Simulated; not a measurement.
Rh: several calculations on one system

### Relaxation

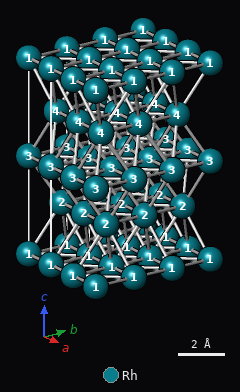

Starting structure of a crystal of Rh (set up in P6_3/mmc). A ball-and-stick model of the cell of the calculation, repeated 3 × 3 × 1 with one cell outlined, seen slightly off an axis.

Case: relaxed at 3 GPa.

Method: DFT PBE, scalar-relativistic, plane waves, PAW.

Input
```yaml
crystal:
  lattice:
    - [2.6854694882, 0.0, 0.0]
    - [-1.3427347441, 2.3256847979, 0.0]
    - [0.0, 0.0, 8.7596735167]
  atoms:
    - { symbol: Rh, position: [0.0, 0.0, 0.0] }
    - { symbol: Rh, position: [0.3333333333, 0.6666666667, 0.25] }
    - { symbol: Rh, position: [0.0, 0.0, 0.5] }
    - { symbol: Rh, position: [0.6666666667, 0.3333333333, 0.75] }
basis:
  ecutwfc: 420
kpoints:
  mp_grid: { grid: [18, 18, 6] }
hamiltonian:
  xc: pbe
scf:
  occupations: { method: gaussian, width: 0.1 }
output:
  forces: true
  stress: true
  eigenvalues: true
  write_density: true
  write_potential: true
  elf: true
  volumetric_format: npy
relax:
  adjacent_minimum: "off"
  f_tol: 0.008
  max_steps: 50
  cell: { stress_tol: 0.08, p_target: 3.0 }
```

Run as
```bash
dft run input.yaml --threads 1 --pin off --max-ram 2560MiB --backend cpu --events-out ev --progress --plain --runs-dir out
```

Q: What does the optimiser find from here?

A: Over 3 accepted moves (4 points after the start) the energy falls by 7.8 meV per atom. With the target pressure of 3 GPa, the enthalpy E + pV changes by −3.4 meV per atom. All forces vanish by symmetry, so only the cell relaxes. The pressure goes from 7.80 to 3.00 GPa. At 1 point the geometry stayed and the basis and grid were re-selected for the new cell (energy shift of 0.2 meV per atom at most each time). No atom moves by more than 0.005 Å relative to the cell. The drawn cell changes as follows: a = b 2.685 → 2.701 Å (+0.6 %), c 8.760 → 8.809 Å (+0.6 %); the volume changes by +1.7 %. Some distances before and after: Rh1–Rh2 2.683 → 2.698 Å, Rh1–Rh1 2.685 → 2.701 Å. The space group stays P6_3/mmc (No. 194).

### Relaxation

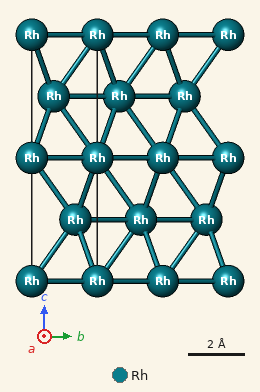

A crystal of Rh (set up in P6_3/mmc), before the relaxation. Style: ball-and-stick. Shown: the cell of the calculation, repeated 1 × 3 × 1 with one cell outlined, along the a axis.

Case: relaxed at -3 GPa.

Level of theory: DFT PBE, scalar-relativistic, plane waves, PAW.

Input file:
```yaml
crystal:
  lattice:
    - [2.7366197553, 0.0, 0.0]
    - [-1.3683098777, 2.3699822286, 0.0]
    - [0.0, 0.0, 8.9265194415]
  atoms:
    - { symbol: Rh, position: [0.0, 0.0, 0.0] }
    - { symbol: Rh, position: [0.3333333333, 0.6666666667, 0.25] }
    - { symbol: Rh, position: [0.0, 0.0, 0.5] }
    - { symbol: Rh, position: [0.6666666667, 0.3333333333, 0.75] }
basis:
  ecutwfc: 420
kpoints:
  mp_grid: { grid: [18, 18, 6] }
hamiltonian:
  xc: pbe
scf:
  occupations: { method: gaussian, width: 0.1 }
output:
  forces: true
  stress: true
  eigenvalues: true
  write_density: true
  write_potential: true
  elf: true
  volumetric_format: npy
relax:
  adjacent_minimum: "off"
  f_tol: 0.008
  max_steps: 50
  cell: { stress_tol: 0.08, p_target: -3.0 }
```

Run as
```bash
dft run input.yaml --threads 1 --pin off --max-ram 2560MiB --backend cpu --events-out ev --progress --plain --runs-dir out
```

**Where does the relaxation end?**

The atoms keep their places relative to the cell (all moves are under 0.005 Å). The volume changes by −1.6 %, with a = b 2.737 → 2.722 Å (−0.5 %), c 8.927 → 8.878 Å (−0.5 %). Among the contacts that change: Rh1–Rh2 2.734 → 2.719 Å, Rh1–Rh1 2.737 → 2.722 Å. The space group stays P6_3/mmc (No. 194). After 2 accepted moves (4 points after the start) the energy has fallen by 28.5 meV per cell of the calculation. With the target pressure of -3 GPa, the enthalpy E + pV changes by −11.0 meV per cell of the calculation. All forces vanish by symmetry, so only the cell relaxes. Pressure: −6.73 GPa at the start and −2.99 GPa at the end. The line search rejected the trial step at point 1 of the run, counted from 0. At 1 point the geometry stayed and the basis and grid were re-selected for the new cell (energy shift of 0.6 meV per cell of the calculation at most each time). Cost: 61 s on 1 thread of Intel(R) Xeon(R) Platinum 8488C (Sapphire Rapids), with other jobs on the host, peak memory 0.58 GiB.

Step by step:

| step | E − E(0), meV/atom | pressure, GPa | volume, Å³/atom | note |
| --- | --- | --- | --- | --- |
| 0 | 0.00 | -6.73 | 14.474 |  |
| 1 | -8.81 | 1.21 | 14.004 | rejected |
| 2 | -7.11 | -3.14 | 14.249 |  |
| 3 | -7.28 | -3.00 | 14.240 |  |
| 4 | -7.13 | -2.99 | 14.240 | same geometry, new basis |

### Series

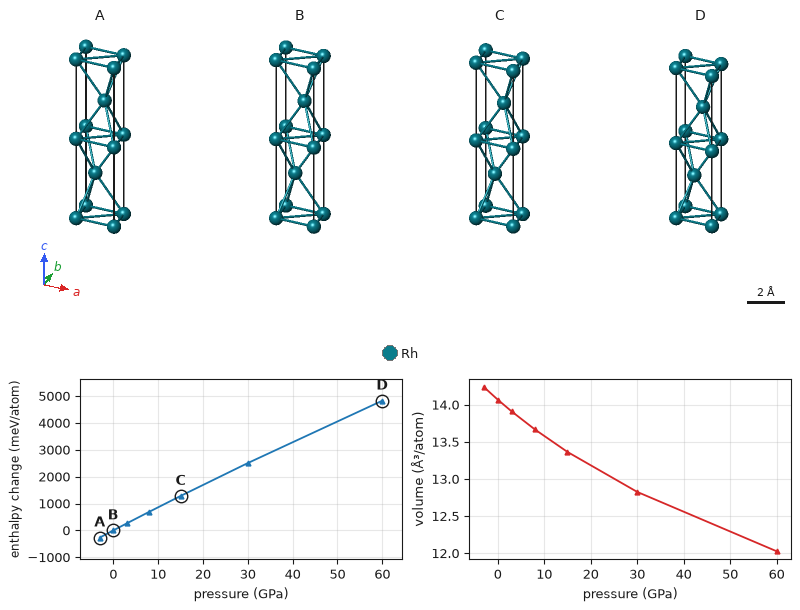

Members of a series of calculations on a crystal of Rh (set up in P6_3/mmc), marked on the first curve. A ball-and-stick model of the cell of the calculation, seen slightly off an axis.

Level of theory: DFT PBE, scalar-relativistic, plane waves, PAW. Set-up: plane-wave cutoff 420 eV; k-point mesh 18 × 18 × 6; occupations gaussian; smearing width 0.1 eV; no spin polarisation.

> Describe the series.

The structure is relaxed at several pressures. A (pressure −3.0 GPa): enthalpy change −265 meV/atom, volume 14.24 Å³ per atom. B (pressure 0.0 GPa): enthalpy change 0.0 meV/atom, volume 14.07 Å³ per atom. C (pressure 15.0 GPa): enthalpy change 1282 meV/atom, volume 13.37 Å³ per atom. D (pressure 60.0 GPa): enthalpy change 4830 meV/atom, volume 12.03 Å³ per atom. The rest compares A with D. Cell: a = b 2.722 → 2.572 Å (−5.5 %), c 8.878 → 8.397 Å (−5.4 %). Volume −15.5 %. Some distances before and after: Rh–Rh 2.721 → 2.571 Å.
